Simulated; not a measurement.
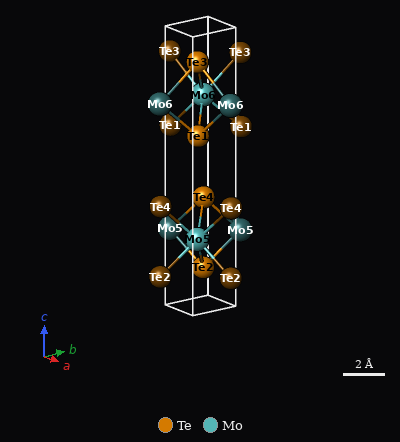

Fig. 1: The structure (ball-and-stick view of the cell of the calculation, set on other vectors, seen slightly off an axis; neighbours outside the cell are drawn fainter; atoms are numbered from 1 in the order of the input). An atom can appear more than once, as a periodic image.

**Two runs on MoTe2**

System: MoTe2 (6 atoms in the cell).
Method of run A: DFT, LDA, dispersion d4, plane waves, PAW, no spin polarisation.

The structure derives from an entry of the Crystallography Open Database. Text and figures count atoms from 1; the logs count them from 0 in places.

Input file, run A:
```yaml
crystal:
  lattice:
    - [3.5181997508, 0.0, 0.0]
    - [-1.7590998754, 3.0468503597, 0.0]
    - [0.0, 0.0, 13.9736]
  atoms:
    - { symbol: Te, position: [0.3360698694, 0.6652278335, 0.6200406635] }
    - { symbol: Te, position: [0.6718780075, 0.3368411645, 0.1241631324] }
    - { symbol: Te, position: [0.3376215939, 0.6921437154, 0.884710048] }
    - { symbol: Te, position: [0.6738045951, 0.3270162812, 0.3765714094] }
    - { symbol: Mo, position: [0.3253921556, 0.6684794086, 0.2492258791] }
    - { symbol: Mo, position: [0.6552337785, 0.3102915967, 0.7452888676] }
basis:
  ecutwfc: 420
kpoints:
  mp_grid: { grid: [18, 18, 3] }
hamiltonian:
  xc: lda
  dispersion: d4
scf:
  occupations: { method: gaussian, width: 0.05 }
output:
  forces: true
  eigenvalues: true
  stress: true
```

Launched with:
```bash
dft run input.yaml --threads 2 --pin off --max-ram 5120MiB --backend cpu --events-out ev --progress --plain --runs-dir out
```

Hardware: 2 threads of Arm Neoverse V1, 24 GiB of memory available, shared host.

Output, shortened to warnings, some set-up lines, iterations and results (run A):
```
Warning: the engine holds no damping parameters fitted to this dispersion correction and functional, so the run takes those fitted to pbe (hamiltonian.dispersion, under Limitations)
Basis set: ecut = 420 eV, 2909 PW (Γ)
Symmetry: 1 space group operations
k-points: 488 of 972 (time reversal used)
Initial density: superposition of atomic densities (neutral atoms: chi_scale 0, normalization atom), corrected by the library's trained network
[...]
SCF iter   1: F=—  HF=-36999.337997 eV  |F-HF|=—  |Δ(HF+E_count)|=         —  Δρ=7.45e-3  dr2=7.30e-2  ethr=1.77e-3  ⟨swp⟩=7.6  Hψ=106958  notcnv=0  defer=21
SCF iter   2: F=—  HF=-36999.331446 eV  |F-HF|=—  |Δ(HF+E_count)|=   6.55e-3  Δρ=3.92e-3  dr2=2.05e-2  ethr=7.93e-5  ⟨swp⟩=2.1  Hψ=38371  notcnv=0  defer=1100
SCF iter   3: F=—  HF=-36999.329829 eV  |F-HF|=—  |Δ(HF+E_count)|=   1.62e-3  Δρ=2.19e-3  dr2=6.30e-3  ethr=2.22e-5  ⟨swp⟩=2.0  Hψ=31321  notcnv=0  defer=697
SCF iter   4: F=—  HF=-36999.329320 eV  |F-HF|=—  |Δ(HF+E_count)|=   5.09e-4  Δρ=4.31e-4  dr2=5.83e-4  ethr=6.84e-6  ⟨swp⟩=1.9  Hψ=29632  notcnv=0  defer=697
SCF iter   5: F=—  HF=-36999.329299 eV  |F-HF|=—  |Δ(HF+E_count)|=   2.14e-5  Δρ=2.37e-4  dr2=2.11e-4  ethr=6.33e-7  ⟨swp⟩=2.0  Hψ=31487  notcnv=0  defer=697
SCF iter   6: F=—  HF=-36999.329283 eV  |F-HF|=—  |Δ(HF+E_count)|=   1.56e-5  Δρ=8.16e-5  dr2=2.14e-5  ethr=2.29e-7  ⟨swp⟩=1.9  Hψ=27182  notcnv=0  defer=697
SCF iter   7: F=—  HF=-36999.329285 eV  |F-HF|=—  |Δ(HF+E_count)|=   1.48e-6  Δρ=3.75e-5  dr2=6.27e-6  ethr=2.33e-8  ⟨swp⟩=2.0  Hψ=31568  notcnv=0  defer=684
SCF iter   8: F=—  HF=-36999.329284 eV  |F-HF|=—  |Δ(HF+E_count)|=   5.74e-8  Δρ=1.03e-5  dr2=2.54e-7  ethr=6.82e-9  ⟨swp⟩=2.0  Hψ=29412  notcnv=0  defer=685
SCF iter   9: F=-36999.329284 eV  HF=-36999.329285 eV  |F-HF|=6.25e-9  |Δ(HF+E_count)|=   4.53e-8  Δρ=2.51e-6  dr2=1.53e-8  ethr=1.09e-10  ⟨swp⟩=10.1  Hψ=98103  notcnv=0
SCF 1 converged in 9 iterations: F = -36999.329284 eV  dr2 = 1.53e-8
SCF converged after 9 iterations
Free energy (F): -36999.329284 eV
Harris-Foulkes:  -36999.329285 eV  (|F-HF|=6.25e-9)
Internal energy: -36999.329284 eV  (E = F + TS)
E sigma→0 (E₀):  -36999.329284 eV
Fermi energy:    12.513553 eV
--- Per-component energies (eV) ---
  E_band       = -1166.842041
  E_kinetic    = 1615.020865
  E_local      = -7434.099111  (includes V_loc(G=0)·N_el)
  E_nonlocal   = -920.412023
  E_hartree    = 4140.040948
  E_xc         = -862.222241
  E_vxc        = -879.401465  (∫ρ·V_xc dr)
  E_paw        = -24221.154439  (= ΣΔE_a)
  E_vpaw       = -1828.039078  (= ΣTr[D̂ρ^β])
  E_aug_tail   = -0.000712  (compensation charges beyond the density's cutoff)
  E_ewald      = -9316.801353
  E_disp       = -3.361497  (pairwise vdW)
  E_core_change = 3.660277  (= ΣΔE_core)
  E_smearing   = -0.000000  (= −TS)
  E_closure    = 0.000000  (closes the sum)
  Σ components = -36999.329284   (vs F -36999.329284, Δ=0.00e0)
--- Forces (eV/Å), atoms counted from 1 ---
  atom   1  Te    -0.06326372    -0.51629497    -0.16785625
  atom   2  Te    -0.35126998    -0.03349428    -0.41947499
  atom   3  Te     0.11100331    -0.73210962    -1.49513439
  atom   4  Te    -0.46380277     0.15203809     0.11896478
  atom   5  Mo     0.81257059    -0.12352846     0.29856132
  atom   6  Mo    -0.04523747     1.25338915     1.66492129
  max |Σ_I F_I| component: 1.82e-5 eV/Å
--- Stress (GPa, compression-positive) ---
       -6.521115       0.435859       0.102029
        0.435859      -5.438414      -0.164314
        0.102029      -0.164314      -5.776110
  P = ⅓ Tr σ = -5.9119 GPa (-59.119 kbar)
```

The input of run B differs as follows (lines with − go, lines with + come):
```diff
-  mp_grid: { grid: [18, 18, 3] }
+  mp_grid: { grid: [12, 12, 2] }
-  dispersion: d4
```

Predict how the results change.

The total energies belong to different models, so their difference says nothing on which is more stable or more accurate. The gap on the mesh goes from 0.58 to 0.63 eV. The pressure goes from −5.91 to −2.62 GPa. The number of SCF iterations is the same. The irreducible k-points go from 488 to 148. On the same kind of shared host run B took about 0.29 times as long.

Output, shortened to warnings, some set-up lines, iterations and results (run B):
```
Basis set: ecut = 420 eV, 2909 PW (Γ)
Symmetry: 1 space group operations
k-points: 148 of 288 (time reversal used)
Initial density: superposition of atomic densities (neutral atoms: chi_scale 0, normalization atom), corrected by the library's trained network
[...]
SCF iter   1: F=—  HF=-36995.975966 eV  |F-HF|=—  |Δ(HF+E_count)|=         —  Δρ=7.46e-3  dr2=7.30e-2  ethr=1.77e-3  ⟨swp⟩=7.6  Hψ=32408  notcnv=0  defer=4
SCF iter   2: F=—  HF=-36995.969415 eV  |F-HF|=—  |Δ(HF+E_count)|=   6.55e-3  Δρ=3.92e-3  dr2=2.05e-2  ethr=7.93e-5  ⟨swp⟩=2.2  Hψ=11699  notcnv=0  defer=338
SCF iter   3: F=—  HF=-36995.967794 eV  |F-HF|=—  |Δ(HF+E_count)|=   1.62e-3  Δρ=2.19e-3  dr2=6.28e-3  ethr=2.22e-5  ⟨swp⟩=2.0  Hψ=9641  notcnv=0  defer=212
SCF iter   4: F=—  HF=-36995.967285 eV  |F-HF|=—  |Δ(HF+E_count)|=   5.10e-4  Δρ=4.31e-4  dr2=5.84e-4  ethr=6.83e-6  ⟨swp⟩=2.0  Hψ=9150  notcnv=0  defer=212
SCF iter   5: F=—  HF=-36995.967263 eV  |F-HF|=—  |Δ(HF+E_count)|=   2.14e-5  Δρ=2.37e-4  dr2=2.10e-4  ethr=6.34e-7  ⟨swp⟩=2.0  Hψ=9443  notcnv=0  defer=212
SCF iter   6: F=—  HF=-36995.967248 eV  |F-HF|=—  |Δ(HF+E_count)|=   1.51e-5  Δρ=8.15e-5  dr2=2.13e-5  ethr=2.28e-7  ⟨swp⟩=2.0  Hψ=8281  notcnv=0  defer=212
SCF iter   7: F=—  HF=-36995.967249 eV  |F-HF|=—  |Δ(HF+E_count)|=   8.22e-7  Δρ=3.74e-5  dr2=6.24e-6  ethr=2.32e-8  ⟨swp⟩=2.0  Hψ=9513  notcnv=0  defer=208
SCF iter   8: F=—  HF=-36995.967249 eV  |F-HF|=—  |Δ(HF+E_count)|=   5.77e-8  Δρ=1.03e-5  dr2=2.52e-7  ethr=6.78e-9  ⟨swp⟩=2.0  Hψ=8944  notcnv=0  defer=208
SCF iter   9: F=-36995.967249 eV  HF=-36995.967249 eV  |F-HF|=6.18e-9  |Δ(HF+E_count)|=   4.52e-8  Δρ=2.50e-6  dr2=1.53e-8  ethr=1.09e-10  ⟨swp⟩=10.1  Hψ=29907  notcnv=0
SCF 1 converged in 9 iterations: F = -36995.967249 eV  dr2 = 1.53e-8
SCF converged after 9 iterations
Free energy (F): -36995.967249 eV
Harris-Foulkes:  -36995.967249 eV  (|F-HF|=6.18e-9)
Internal energy: -36995.967249 eV  (E = F + TS)
E sigma→0 (E₀):  -36995.967249 eV
Fermi energy:    12.536847 eV
--- Per-component energies (eV) ---
  E_band       = -1166.831359
  E_kinetic    = 1615.025317
  E_local      = -7434.112509  (includes V_loc(G=0)·N_el)
  E_nonlocal   = -920.411730
  E_hartree    = 4140.051832
  E_xc         = -862.223202
  E_vxc        = -879.402739  (∫ρ·V_xc dr)
  E_paw        = -24221.155170  (= ΣΔE_a)
  E_vpaw       = -1828.040331  (= ΣTr[D̂ρ^β])
  E_aug_tail   = -0.000712  (compensation charges beyond the density's cutoff)
  E_ewald      = -9316.801353
  E_core_change = 3.660277  (= ΣΔE_core)
  E_smearing   = -0.000000  (= −TS)
  E_closure    = 0.000000  (closes the sum)
  Σ components = -36995.967249   (vs F -36995.967249, Δ=0.00e0)
--- Forces (eV/Å), atoms counted from 1 ---
  atom   1  Te    -0.06357231    -0.51657212    -0.18182882
  atom   2  Te    -0.35150324    -0.03377093    -0.44227782
  atom   3  Te     0.11143686    -0.73414936    -1.48113198
  atom   4  Te    -0.46456274     0.15255795     0.13688340
  atom   5  Mo     0.81366457    -0.12386186     0.30053394
  atom   6  Mo    -0.04546316     1.25579611     1.66780328
  max |Σ_I F_I| component: 1.80e-5 eV/Å
--- Stress (GPa, compression-positive) ---
       -3.266445       0.438047       0.102775
        0.438047      -2.176824      -0.167486
        0.102775      -0.167486      -2.412133
  P = ⅓ Tr σ = -2.6185 GPa (-26.185 kbar)
```

The two runs side by side:

| quantity | run A | run B |
| --- | --- | --- |
| outcome | converged | converged |
| free energy per atom (eV) | −6166.5549 | −6165.9945 |
| gap on the mesh (eV) | 0.58 | 0.63 |
| pressure (GPa) | −5.91 | −2.62 |
| largest force (eV/Å) | 2.084 | 2.088 |
| SCF iterations | 9 | 9 |
| irreducible k-points | 488 | 148 |
| plane waves at Γ | 2909 | 2909 |
| wall time (shared host) | 3.8 min | 67 s |

For run A: Warnings: the dispersion correction has no parameters fitted for this combination and takes those fitted for PBE. The cell is under a tension of 5.9 GPa at this level, so it is not at its volume of zero pressure.
